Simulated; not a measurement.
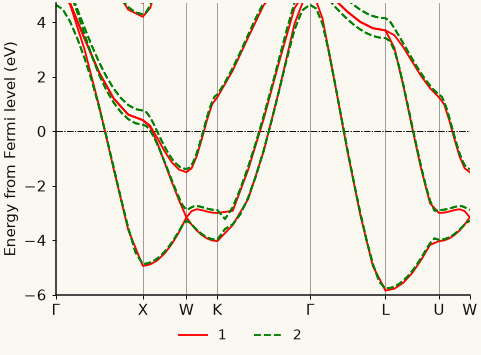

Band structures of fcc Sb, space group Fm-3m (No. 225), 1 atom in the primitive cell (cubic a = 4.742 Å), by two methods on the same cell. Each is counted from its own Fermi level.

Which curve is which? The methods: PBEsol, PBEsol+SOC.

Answer. 1 is PBEsol; 2 is PBEsol+SOC. PBEsol gives a metal and PBEsol+SOC gives a metal. Spin-orbit coupling splits levels that are degenerate without it.

Settings. PBEsol: all-electron LAPW, no spin polarisation, no spin-orbit coupling, 10×10×10 k mesh, Fermi-Dirac smearing of 0.05 eV. PBEsol+SOC: all-electron LAPW, relativistic spinors, spin-orbit coupling, no magnetisation, 8×8×8 k mesh, Fermi-Dirac smearing of 0.05 eV.

This isn't the form of Sb at room conditions, which is rhombohedral.

Wall-clock times: PBEsol band structure, 4.6 s; PBEsol band structure with spin-orbit coupling, 39 s. They ran on one thread of Arm Neoverse V1. This isn't a like-for-like benchmark. The hosts were shared, and the program was a development build.
